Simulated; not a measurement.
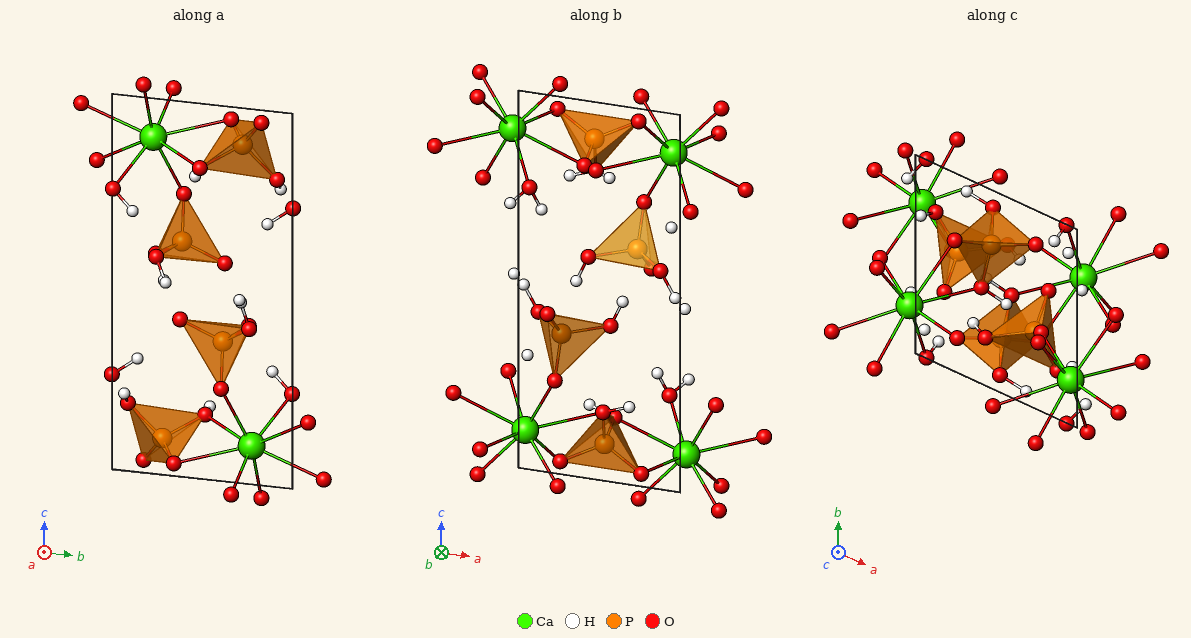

The crystal in a polyhedral representation, seen along the a axis, along the b axis and along the c axis. The wireframe shows the conventional unit cell. Some neighbours outside the box are added.

The composition is CaP2H6O9.

> Describe the environment of the Ca atoms.

Each Ca has eight O.

> What is the coordination of H?

One O.

> How is the structure connected?

The bonds build CaP2H6O9 layers parallel to (001).

> What are the polyhedra, and do they share corners, edges or faces?

The polyhedra are PO4 tetrahedra; they share no atoms with one another.

The cell started as a structure as deposited in the Crystallography Open Database. Earlier steps of the study may have refined or changed the cell and positions. A calculation with the program used it as input.

At this level of theory the cell isn't at rest (compressed, at 4 GPa and force components up to 1.4 eV/Å), so its distances can differ from those at equilibrium, the more so the softer the solid.

Timing: the PBE+D3(BJ) single point behind this (36 atoms in its input) took 6.5 s on 8 threads of Intel Xeon Platinum 8559C (Emerald Rapids), with a peak memory of 2.4 GiB. The host was shared, and the program was a development build.
